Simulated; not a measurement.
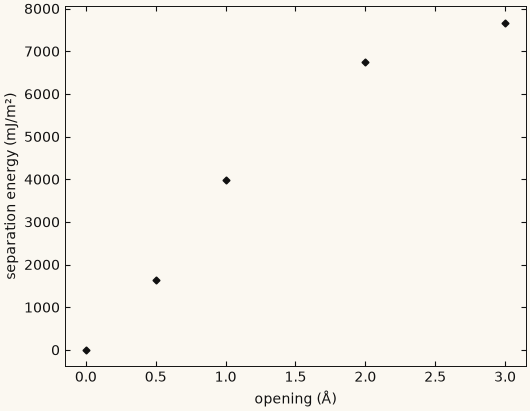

Plotted: separation energy against opening.

Computed with an electronic-structure code: rigid opening of a crystal across a plane by lengthening cell vector c along the normal, one cut a cell, unrelaxed, by plane-wave density functional theory with PAW datasets, free energies less that of the undisturbed cell, pressure positive in compression; scalar-relativistic. Level: PBEsol, no spin polarisation.

**For which of these solids was it computed?**
A. CoSi₂, Fm-3m (No. 225), 12.5 Å³/atom
B. TiAl₂, Cmmm (No. 65), 15.6 Å³/atom
C. W, Pm-3n (No. 223), 15.9 Å³/atom

C, W: separation energy from 0.0 mJ/m² to 7668.1 mJ/m². The others give: TiAl₂, separation energy from 0.0 mJ/m² to 3536.7 mJ/m²; CoSi₂, separation energy from 0.0 mJ/m² to 5706.8 mJ/m².

For CoSi₂, limits of the calculation: no spin polarisation, a magnetic state may lie lower.

Timing: 25 of the runs behind this (PBEsol single point; inputs of 9 to 16 atoms) took 18 s to 4.3 min of wall time each (median 40 s), on 2 threads of Arm Neoverse V1 or Arm Neoverse V2. The hosts were shared, so the times are rough. The program was a development build.
